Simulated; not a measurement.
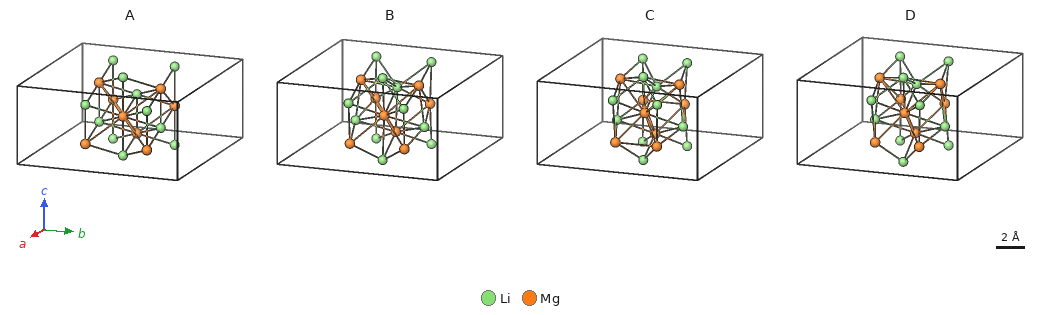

4 geometries from one relaxation of a wire of composition LiMg, in shuffled order. The picture is a ball-and-stick view of the cell of the calculation, with the vacuum cut short, seen slightly off an axis.

Case: wire along [1 1 1], 16 atoms a period.

Theory: DFT PBEsol, scalar-relativistic, plane waves, PAW. Settings: plane-wave cutoff 420 eV; k-point mesh 1 × 1 × 6; occupations gaussian; smearing width 0.05 eV; no spin polarisation; cell relaxed at fixed a, b, alpha, beta, gamma; force threshold 0.02 eV/Å; at most 45 steps.

Q: Put them in the order of the run, from the start to the converged end.

A: A, B, D, C. They are steps 0, 4, 9, 15, at +0.464 eV per cell of the calculation, +0.140 eV per cell of the calculation, +70.2 meV per cell of the calculation relative to the last. Over 13 accepted moves (15 points after the start) the energy falls by 0.464 eV per cell of the calculation. The largest force component goes from 0.21 to 0.0081 eV/Å. The line search rejected the trial step at point 3 of the run, counted from 0. At 1 point the geometry stayed and the basis and grid were re-selected for the new cell (energy shift of 0.5 meV per cell of the calculation at most each time). The largest moves relative to the layer's centre, 0.81 Å, are those of Mg atoms. Largest moves by element: Mg 0.81 Å, Li 0.74 Å. Along the periodic axis the drawn cell goes c 5.916 → 6.278 Å (+6.1 %). Near-neighbour distances that change, for instance: Mg–Mg 4.830 → 3.244 Å, Li–Li 3.415 → 2.849 Å, Li–Mg 2.958 → 3.497 Å, Mg–Mg 3.415 → 2.956 Å. Bond angles that change, for instance: Mg–Li–Mg 180.0° → 143.4°, Mg–Li–Mg 109.5° → 75.2°, Mg–Li–Mg 180.0° → 156.8°. Cost: 42 s on 4 threads of AMD EPYC 9R45 (Zen 5), with other jobs on the host, peak memory 2.1 GiB.
